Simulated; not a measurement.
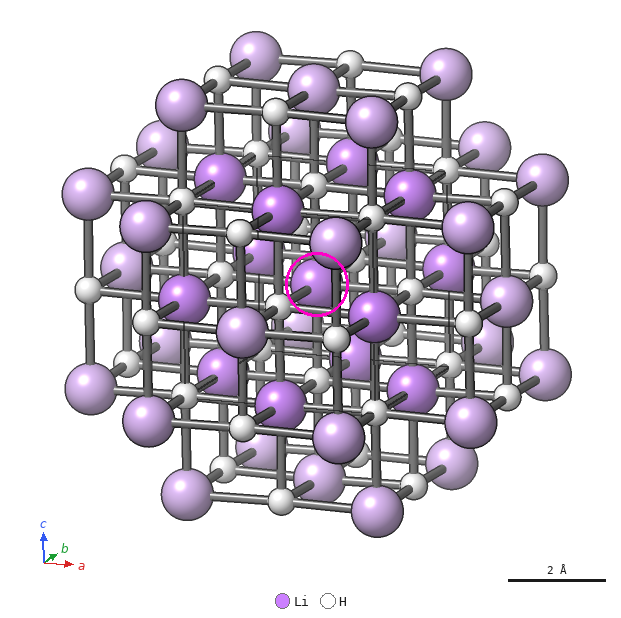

Shown here is a ball-and-stick view of the crystal, taken slightly off an axis. The parallelepiped is the drawn cell (a repeat of the simulation cell). Atoms just outside the outline that bond to atoms inside are added, in fainter colours.

Size of the cell: a = 4.213 Å, b = 4.206 Å, c = 4.206 Å, α = 92.21°, β = 89.54°, γ = 89.54°.

Determine the stoichiometry.

LiH. The cell holds 4 Li, 4 H, counting shared atoms by their share.

Which atom does the ring mark, and what are its neighbours?

It is a lithium atom, bonded to six H in an octahedral arrangement at about 2.1 Å.

If the small displacements are ignored, what structure is it?

Strictly the space group is C2 (No. 5, within 0.01 Å). It is a distorted form of a face-centred cubic structure, space group Fm-3m (No. 225) within 0.25 Å: rock salt (NaCl type).

The initial geometry was a structure as deposited in the Crystallography Open Database. The cell was then strained or its atoms displaced on purpose. The program was used for an electronic-structure calculation on it.

At this level of theory the cell isn't at rest (stretched, at -4 GPa), so its distances can differ from those at equilibrium, the more so the softer the solid.

The PBE single point behind this (2 atoms in its input) took 21 s of wall time on one thread (processor not recorded). Command: `dft run input.yaml --threads 1 --pin off --max-ram 1331MiB --backend cpu --events-out ev --progress --plain --runs-dir out`. The program was a development build.
